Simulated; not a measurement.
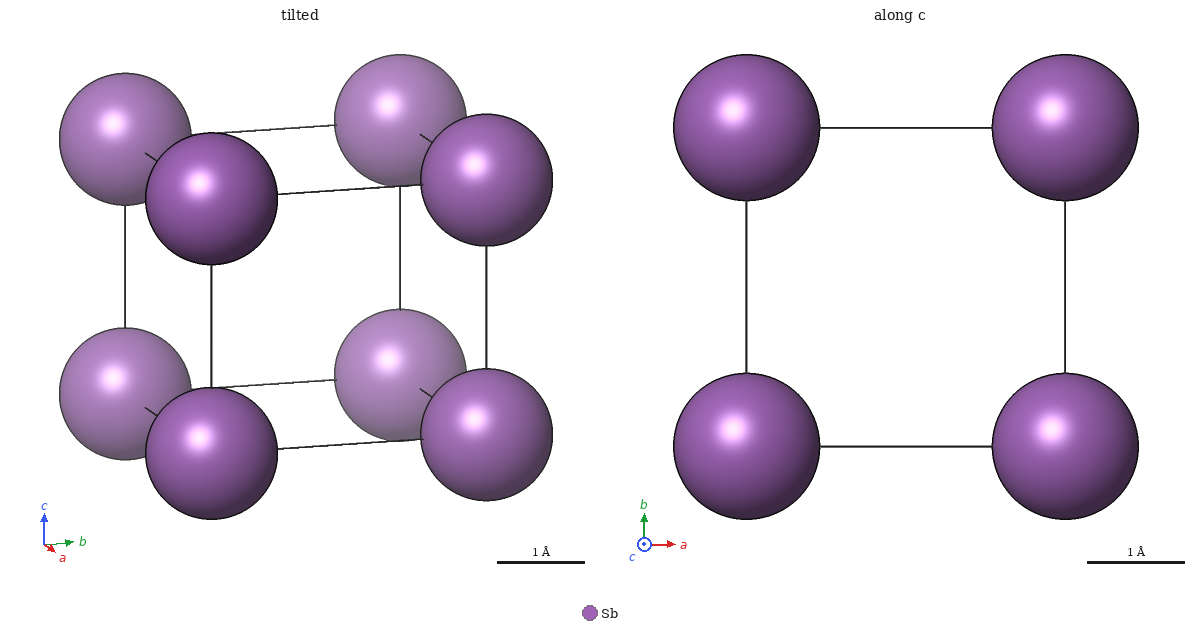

This spheres-only model is shown slightly off an axis and along the c axis. Thin lines show the conventional unit cell, with boundary atoms drawn in all their periodic places.

Count the atoms in the cell.

1 (antimony), counting shared atoms by their share.

Lattice type?

Primitive tetragonal.

What is the Hermann-Mauguin symbol of the space group?

P4/mmm (No. 123), with Sb on 1a.

The model was built from a structure as deposited in the Crystallography Open Database. The cell was then strained or its atoms displaced on purpose. It went into a calculation with the program.

At this level of theory the cell isn't at rest (stretched, at -5 GPa), so its distances can differ from those at equilibrium, the more so the softer the solid.

The r2SCAN single point behind this took 9.8 s on one thread (processor not recorded). Launch command: `dft run input.yaml --threads 1 --pin off --max-ram 1228MiB --backend cpu --events-out ev --progress --plain --runs-dir out`. The program was a development build.
